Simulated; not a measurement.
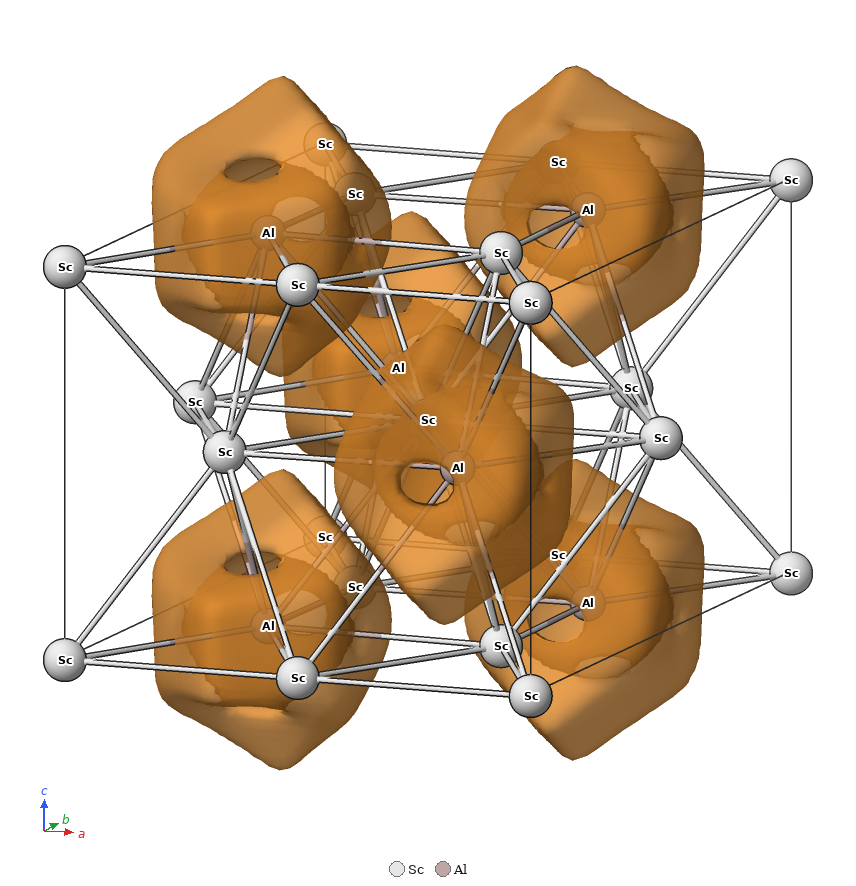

Figure. Sc2Al. Isosurface of the ELF at 0.65 (orange), seen slightly off an axis. Only the valence region is drawn (cores and ρ < 0.01 e/Å³ removed). Sticks mark near contacts.

Space group Ama2; a structure from a database of computed crystals, not necessarily the ambient phase; changed on purpose from its base cell (all Sc atoms moved +0.025 Å, as atom 1 towards its neighbour atom 1 (Sc) at 4.851 A).

All numbers below come from an electronic-structure code, DFT PBEsol, scalar-relativistic, plane waves, PAW.

Core electrons are frozen (PAW), and the valence fields are smoothed inside the atomic spheres.

Where are the electrons localised?

Answer. The surface consists of four regions wrapped around Al (the valence shell of each), counted in one cell of 12 atoms. Regions shared between cells count once.

Values along some short contacts:
Sc–Al (2.78 Å): the ELF peaks at about 0.60 in the valence shell of Al, 1.0 Å from its nucleus, and is about 0.30 at the midpoint. Sc–Sc (3.04 Å): the ELF is about 0.15 at the midpoint; no localised pair shows between them.

Does the calculation make it a metal, or give it a gap?

Answer. It is metallic or semimetallic at this level of theory: no gap opens.

Timing: the PBEsol single point behind this (6 atoms in its input) took 1.7 min of wall time on one thread of Arm Neoverse V2, with a peak memory of 0.8 GiB. Launch command: `dft run input.yaml --threads 1 --pin off --max-ram 2560MiB --backend cpu --events-out ev --progress --plain --runs-dir out`. The host was shared, and the program was a development build.
